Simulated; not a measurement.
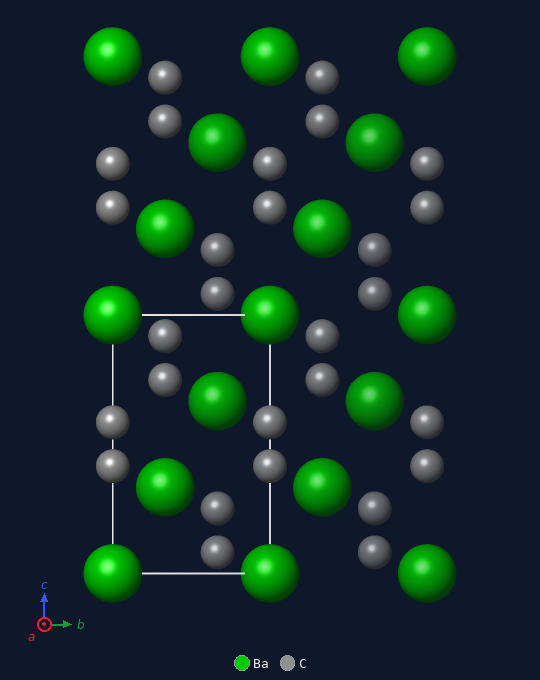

Projection along an edge of the hexagonal mesh, stacking direction c upwards. Every atom sits on one of the three columns of the mesh; call them A, B, C in the order in which they first turn up. The sequence starts with the first layer at or above the cell's origin.

System BaC₂ (space group R-3m, No. 166); source of the atomic positions: the input geometry of an electronic-structure calculation (not necessarily at equilibrium).

List the layers of one repeat.

Answer. Ba(A) – C(B) – C(B) – Ba(C) – C(A) – C(A) – Ba(B) – C(C) – C(C) (nine layers in 7.46 Å).

The LDA single point behind this (3 atoms in its input) took 2.9 s of wall time on one thread (processor not recorded). The program was a development build.
